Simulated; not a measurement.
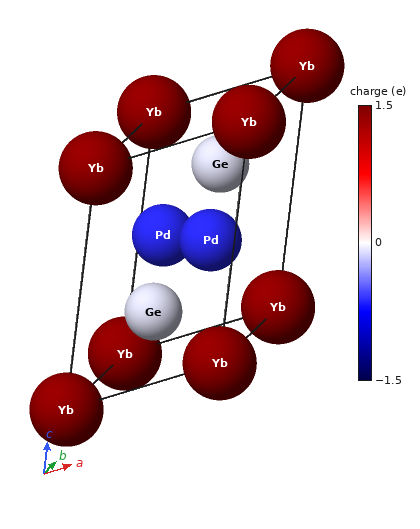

The crystal in a spheres-only representation, seen slightly off an axis. Lines trace the edges of the simulation cell. The atoms of this YbGe₂Pd₂ cell are coloured by their Bader charge.

Run with DFT, PAW plane waves, PBE+U, spin-orbit and these settings: a cutoff energy of 420 eV, a 5×5×5 grid in reciprocal space, Gaussian smearing of 0.065 eV, U_eff = 1.70 eV on Pd d, U_eff = 6.13 eV on Yb f, spinor wavefunctions.

> Who donates electrons here and who accepts them?

Most positive: Yb; most negative: Pd. Charges: about Yb +1.4 e; Ge -0.1 e; Pd -0.6 e.

The cell started as a structure as deposited in the Crystallography Open Database, scaled to 99.2 % of the listed volume. The structure drawn was relaxed with the program, DFT, PAW plane waves, PBE+U, spin-orbit.

Run time: the run behind this (5 atoms in its input) needed 10 min (wall time) on 2 threads of Arm Neoverse V2, with a peak memory of 1.6 GiB. The host was shared with other jobs. The program was a development build.
